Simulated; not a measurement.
SrTiO$_{3}$: single-point calculation (part 1 of 2)

SrTiO$_{3}$ (35 atoms in the cell), computed with DFT PBEsol, scalar-relativistic, plane waves, PAW, no spin polarisation.

The structure derives from a Materials Project entry. It belongs to a series of runs on one base structure; here: the perfect crystal in a cell of 35 atoms.

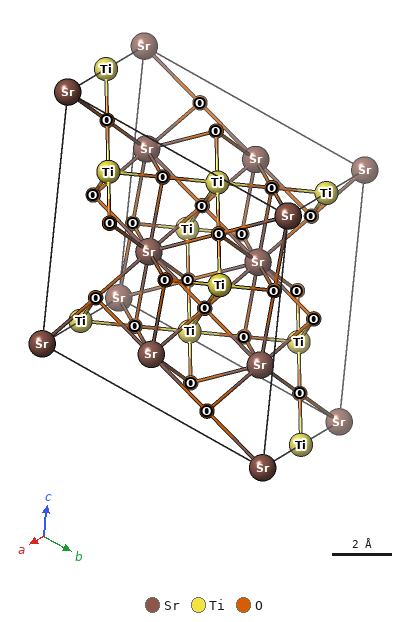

**Figure 1.** The structure as given in the input (ball-and-stick view of the cell of the calculation, seen slightly off an axis). An atom can appear more than once, as a periodic image.

## The input
```yaml
crystal:
  lattice:
    - [-3.8911418677, 3.8911418677, -3.8911418677]
    - [7.7822837354, 3.8911418677, 0.0]
    - [0.0, -7.7822837354, -3.8911418677]
  atoms:
    - { symbol: Sr, position: [0.8571428571, 0.4285714286, 0.1428571429] }
    - { symbol: Sr, position: [0.1428571429, 0.5714285714, 0.8571428571] }
    - { symbol: Sr, position: [0.5714285714, 0.2857142857, 0.4285714286] }
    - { symbol: Sr, position: [0.4285714286, 0.7142857143, 0.5714285714] }
    - { symbol: Sr, position: [0.7142857143, 0.8571428571, 0.2857142857] }
    - { symbol: Sr, position: [0.0, 0.0, 0.0] }
    - { symbol: Sr, position: [0.2857142857, 0.1428571429, 0.7142857143] }
    - { symbol: Ti, position: [0.0714285714, 0.2857142857, 0.4285714286] }
    - { symbol: Ti, position: [0.3571428571, 0.4285714286, 0.1428571429] }
    - { symbol: Ti, position: [0.7857142857, 0.1428571429, 0.7142857143] }
    - { symbol: Ti, position: [0.6428571429, 0.5714285714, 0.8571428571] }
    - { symbol: Ti, position: [0.9285714286, 0.7142857143, 0.5714285714] }
    - { symbol: Ti, position: [0.2142857143, 0.8571428571, 0.2857142857] }
    - { symbol: Ti, position: [0.5, 0.0, 0.0] }
    - { symbol: O, position: [0.2142857143, 0.3571428571, 0.2857142857] }
    - { symbol: O, position: [0.5, 0.5, 0.0] }
    - { symbol: O, position: [0.9285714286, 0.2142857143, 0.5714285714] }
    - { symbol: O, position: [0.7857142857, 0.6428571429, 0.7142857143] }
    - { symbol: O, position: [0.0714285714, 0.7857142857, 0.4285714286] }
    - { symbol: O, position: [0.3571428571, 0.9285714286, 0.1428571429] }
    - { symbol: O, position: [0.6428571429, 0.0714285714, 0.8571428571] }
    - { symbol: O, position: [0.3571428571, 0.4285714286, 0.6428571429] }
    - { symbol: O, position: [0.6428571429, 0.5714285714, 0.3571428571] }
    - { symbol: O, position: [0.0714285714, 0.2857142857, 0.9285714286] }
    - { symbol: O, position: [0.9285714286, 0.7142857143, 0.0714285714] }
    - { symbol: O, position: [0.2142857143, 0.8571428571, 0.7857142857] }
    - { symbol: O, position: [0.5, 0.0, 0.5] }
    - { symbol: O, position: [0.7857142857, 0.1428571429, 0.2142857143] }
    - { symbol: O, position: [0.1428571429, 0.0714285714, 0.3571428571] }
    - { symbol: O, position: [0.4285714286, 0.2142857143, 0.0714285714] }
    - { symbol: O, position: [0.8571428571, 0.9285714286, 0.6428571429] }
    - { symbol: O, position: [0.7142857143, 0.3571428571, 0.7857142857] }
    - { symbol: O, position: [0.0, 0.5, 0.5] }
    - { symbol: O, position: [0.2857142857, 0.6428571429, 0.2142857143] }
    - { symbol: O, position: [0.5714285714, 0.7857142857, 0.9285714286] }
basis:
  ecutwfc: 420
  xc_grid: 2
kpoints:
  mp_grid: { grid: [3, 3, 3], shift: [0.0, 0.0, 0.0] }
hamiltonian:
  xc: pbesol
scf:
  occupations: { method: gaussian, width: 0.02 }
output:
  forces: true
  stress: true
  eigenvalues: true
  write_density: true
  write_potential: true
  elf: true
  volumetric_format: npy
```

Run on 8 threads of Arm Neoverse V1, 24 GiB of memory available, shared host.

Command:
```bash
dft run input.yaml --threads 8 --pin off --max-ram 16384MiB --backend cpu --events-out ev --progress --plain --runs-dir out
```

## Output
```
Engine: dft, aarch64-unknown-linux-gnu
Pseudopotentials: kind: paw
Pseudopotential: Sr, paw, valence charge 10, recommended cutoff 420 eV (normal), Sr.paw
Pseudopotential: Ti, paw, valence charge 12, recommended cutoff 420 eV (normal), Ti.paw
Pseudopotential: O, paw, valence charge 6, recommended cutoff 420 eV (normal), O.paw
Functional definition: PBEsol
  exchange = pbesol_x
  correlation = pbesol_c
Crystal: 35 atoms, lattice volume = 412.410 Å³
Basis set: ecut = 420 eV, 8083 PW (Γ), exchange–correlation on 96×120×120 points (8 copies of the dense FFT grid, shifted against one another)
Bands: 175, of which v1, the nominal top of the filled ones, is band 140 counted from 1 (139 counted from 0)
Symmetry: 42 space group operations
Space group: Pm-3m (ITA 221), of the structure as read, at distance tolerance 7.4e-5 Å
k-points: 6 of 27
Non-local potential: Sr, projectors of the file, l = 0: 3, l = 1: 2, l = 2: 2
Non-local potential: Ti, projectors of the file, l = 0: 3, l = 1: 2, l = 2: 3, l = 3: 1
Non-local potential: O, projectors of the file, l = 0: 2, l = 1: 2, l = 2: 1
PAW form: soft (Blöchl's): semilocal exchange-correlation on the pseudo side does not see the compensation charge
PAW frozen core: Sr, regenerated for the run's functional, and the local potential with it (the file was generated under x = pbe(κ = 0.804, μ = 0.2195149727645171), c = pbe(β = 0.06672455060314922))
PAW frozen core: Ti, regenerated for the run's functional, and the local potential with it (the file was generated under x = pbe(κ = 0.804, μ = 0.2195149727645171), c = pbe(β = 0.06672455060314922))
PAW frozen core: O, regenerated for the run's functional, and the local potential with it (the file was generated under x = pbe(κ = 0.804, μ = 0.2195149727645171), c = pbe(β = 0.06672455060314922))
PAW one-centre angular grid: Sr, 110 points (default); XC on 64 Gauss nodes
PAW one-centre angular grid: Ti, 590 points (default); XC on 64 Gauss nodes
PAW one-centre angular grid: O, 110 points (default); XC on 64 Gauss nodes
Initial density: superposition of atomic densities (neutral atoms: chi_scale 0, normalization atom), corrected by the library's trained network
Initial wavefunctions: pseudopotential atomic-orbital guess
Functional: x = pbesol(κ = 0.804, μ = 0.12345679012345678), c = pbesol(β = 0.046)
SCF iter   1: F=—  HF=-53600.926088 eV  |F-HF|=—  |Δ(HF+E_count)|=         —  Δρ=1.70e-2  dr2=1.00e0  ethr=1.77e-3  ⟨swp⟩=6.8  Hψ=4674  notcnv=0  defer=23
preconditioner: auto → Resta (q_TF=auto, 2.558 Å⁻¹)  ε∞=5.8  [insulator: Δε(μ)=1.715 eV  Ē_g=12.140 eV  σ=0.020 eV  W_gap=1.00  n_scr=108 (ndim 8)  ℏωp=26.5 eV  f_vac=0.000  D(μ)=0.00/eV (n_scr^D=0)  ε∞_Penn≈5.8]
SCF iter   2: F=—  HF=-53600.715832 eV  |F-HF|=—  |Δ(HF+E_count)|=   2.10e-1  Δρ=4.26e-3  dr2=8.34e-2  ethr=3.57e-4  ⟨swp⟩=2.0  Hψ=1628  notcnv=0  defer=171
SCF iter   3: F=—  HF=-53600.702682 eV  |F-HF|=—  |Δ(HF+E_count)|=   1.31e-2  Δρ=1.29e-3  dr2=6.79e-3  ethr=2.98e-5  ⟨swp⟩=2.0  Hψ=1294  notcnv=0  defer=172
SCF iter   4: F=—  HF=-53600.701904 eV  |F-HF|=—  |Δ(HF+E_count)|=   7.78e-4  Δρ=1.40e-4  dr2=5.66e-5  ethr=2.42e-6  ⟨swp⟩=2.0  Hψ=1171  notcnv=0  defer=172
SCF iter   5: F=—  HF=-53600.700989 eV  |F-HF|=—  |Δ(HF+E_count)|=   9.15e-4  Δρ=2.91e-5  dr2=2.03e-6  ethr=2.02e-8  ⟨swp⟩=2.0  Hψ=1499  notcnv=0  defer=172
SCF iter   6: F=—  HF=-53600.700993 eV  |F-HF|=—  |Δ(HF+E_count)|=   3.33e-6  Δρ=5.52e-6  dr2=1.56e-7  ethr=3.57e-11  ⟨swp⟩=19.7  Hψ=10269  notcnv=0
SCF iter   7: F=-53600.700993 eV  HF=-53600.700993 eV  |F-HF|=1.09e-10  |Δ(HF+E_count)|=   1.49e-7  Δρ=1.18e-6  dr2=3.51e-9  ethr=3.57e-11  ⟨swp⟩=8.7  Hψ=6244  notcnv=0
SCF 1 converged in 7 iterations: F = -53600.700993 eV  dr2 = 3.51e-9
  greatest PAW one-centre occupation: 0.999 electrons in one spin orbital (limit 2), on the Ti atom at site 13 (counted from 0), in its partial waves of l = 0
```

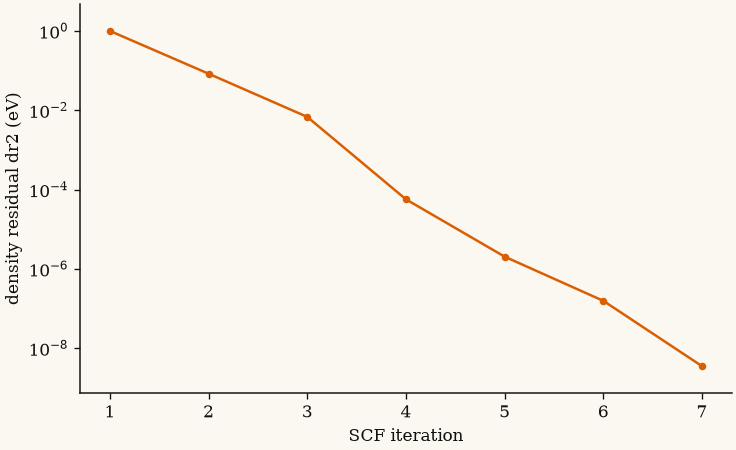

**Figure 2.** Convergence of the self-consistent field: density residual dr2 against the SCF iteration. The residual falls at every step.

```
SCF converged after 7 iterations
Free energy (F): -53600.700993 eV
Harris-Foulkes:  -53600.700993 eV  (|F-HF|=1.09e-10)
Internal energy: -53600.700993 eV  (E = F + TS)
E sigma→0 (E₀):  -53600.700993 eV
Fermi energy:    10.899689 eV
--- Per-component energies (eV) ---
  E_band       = -1414.640525
  E_kinetic    = 7323.462460
  E_local      = -16569.404130  (includes V_loc(G=0)·N_el)
  E_nonlocal   = 2460.489939
  E_hartree    = 5778.957950
  E_xc         = -3437.273589
  E_vxc        = -3983.293017  (∫ρ·V_xc dr)
  E_paw        = -28848.447515  (= ΣΔE_a)
  E_vpaw       = -2203.863896  (= ΣTr[D̂ρ^β])
  E_aug_tail   = 0.053140  (compensation charges beyond the density's cutoff)
  E_ewald      = -20311.196415
  E_core_change = 2.657168  (= ΣΔE_core)
  E_smearing   = -0.000000  (= −TS)
  E_closure    = -0.000000  (closes the sum)
  Σ components = -53600.700993   (vs F -53600.700993, Δ=0.00e0)
--- Forces (eV/Å), atoms counted from 1 ---
  atom   1  Sr    -0.00000000     0.00000000    -0.00000000
  atom   2  Sr     0.00000000    -0.00000000     0.00000000
  atom   3  Sr    -0.00000000     0.00000000    -0.00000000
  atom   4  Sr    -0.00000000    -0.00000000     0.00000000
  atom   5  Sr    -0.00000000    -0.00000000    -0.00000000
  atom   6  Sr     0.00000000     0.00000000     0.00000000
  atom   7  Sr    -0.00000000    -0.00000000    -0.00000000
  atom   8  Ti     0.00000000     0.00000000     0.00000000
  atom   9  Ti    -0.00000000    -0.00000000    -0.00000000
  atom  10  Ti     0.00000000     0.00000000     0.00000000
  atom  11  Ti     0.00000000    -0.00000000     0.00000000
  atom  12  Ti     0.00000000     0.00000000    -0.00000000
  atom  13  Ti     0.00000000     0.00000000    -0.00000000
  atom  14  Ti     0.00000000    -0.00000000    -0.00000000
  atom  15  O     -0.00000000    -0.00000000    -0.00000000
  atom  16  O     -0.00000000     0.00000000    -0.00000000
  atom  17  O      0.00000000     0.00000000     0.00000000
  atom  18  O      0.00000000    -0.00000000     0.00000000
  atom  19  O     -0.00000000     0.00000000     0.00000000
  atom  20  O      0.00000000     0.00000000    -0.00000000
  atom  21  O      0.00000000     0.00000000    -0.00000000
  atom  22  O      0.00000000    -0.00000000     0.00000000
  atom  23  O      0.00000000    -0.00000000    -0.00000000
  atom  24  O     -0.00000000     0.00000000     0.00000000
  atom  25  O      0.00000000    -0.00000000    -0.00000000
  atom  26  O      0.00000000     0.00000000    -0.00000000
  atom  27  O     -0.00000000     0.00000000     0.00000000
  atom  28  O      0.00000000     0.00000000     0.00000000
  atom  29  O     -0.00000000     0.00000000     0.00000000
  atom  30  O      0.00000000     0.00000000    -0.00000000
  atom  31  O     -0.00000000     0.00000000    -0.00000000
  atom  32  O     -0.00000000     0.00000000     0.00000000
  atom  33  O     -0.00000000    -0.00000000     0.00000000
  atom  34  O     -0.00000000     0.00000000    -0.00000000
  atom  35  O     -0.00000000    -0.00000000     0.00000000
  max |Σ_I F_I| component: 6.20e-26 eV/Å
--- Stress (GPa, compression-positive) ---
       -0.004894       0.000877      -0.000877
        0.000877      -0.004894       0.000877
       -0.000877       0.000877      -0.004894
  P = ⅓ Tr σ = -0.0049 GPa (-0.049 kbar)
--- Band table (eV; the first three rows and the last of 6) ---
  k-point 0: bands = ["-46.0807", "-46.0782", "-46.0782", "-46.0782", "-46.0782", "-46.0782", "-46.0782", "-22.5920", "-22.5920", "-22.5920", "-22.5920", "-22.5920", "-22.5920", "-22.5441", "-22.5132", "-22.5132", "-22.5132", "-22.5132", "-22.5132", "-22.5132", "-22.4781", "-22.4781", "-22.4781", "-22.4781", "-22.4781", "-22.4781", "-22.4679", "-22.4679", "-22.4679", "-22.4455", "-22.4455", "-22.4455", "-22.4455", "-22.4455", "-22.4455", "-7.3857", "-7.0770", "-7.0770", "-7.0770", "-7.0770",
      "-7.0770", "-7.0770", "-6.3719", "-6.3719", "-6.3355", "-6.3355", "-6.3355", "-6.3355", "-6.3355", "-6.3355", "-6.2195", "-6.2195", "-6.2195", "-6.2195", "-6.2195", "-6.2195", "-4.5899", "-4.5899", "-4.5899", "-4.5899", "-4.5899", "-4.5899", "-4.5719", "-4.5719", "-4.5719", "-4.2861", "-4.2861", "-4.2861", "-4.2861", "-4.2861", "-4.2861", "-4.1757", "-4.1757", "-4.1757", "-4.1757", "-4.1757", "-4.1757", "5.6250", "5.6250", "5.6250",
      "5.6250", "5.6250", "5.6250", "5.9097", "5.9097", "5.9097", "5.9097", "5.9097", "5.9097", "6.3642", "6.3642", "6.3642", "6.3642", "6.3642", "6.3642", "6.8146", "6.8146", "6.8146", "6.8146", "6.8146", "6.8146", "6.9613", "6.9613", "6.9613", "6.9613", "6.9613", "6.9613", "7.1520", "7.1520", "7.1520", "7.8178", "7.8178", "7.8178", "7.8178", "7.8178", "7.8178", "8.7306", "8.7306", "8.7306", "8.7306",
      "8.7306", "8.7306", "8.7956", "8.7956", "8.7956", "8.8298", "8.8298", "8.8298", "8.8298", "8.8298", "8.8298", "9.5004", "9.5004", "9.5004", "9.5004", "9.5004", "9.5004", "9.6624", "9.6624", "9.6624", "11.8556", "11.8556", "11.8556", "13.3710", "13.3710", "13.3710", "13.3710", "13.3710", "13.3710", "13.8618", "13.8618", "13.8618", "13.8618", "13.8618", "13.8618", "14.0072", "14.0072", "14.0072", "14.0072", "14.0072",
      "14.0072", "14.4587", "14.4587", "15.3264", "15.3264", "15.9378", "15.9378", "15.9378", "15.9378", "15.9378", "15.9378", "16.1280", "17.6975", "17.6975", "17.6975"]
```

Timing: the PBEsol single point behind this (35 atoms in its input) needed 8.4 s of wall time on 8 threads of Arm Neoverse V1. The machine was shared, so the time is rough. The program was a development build.
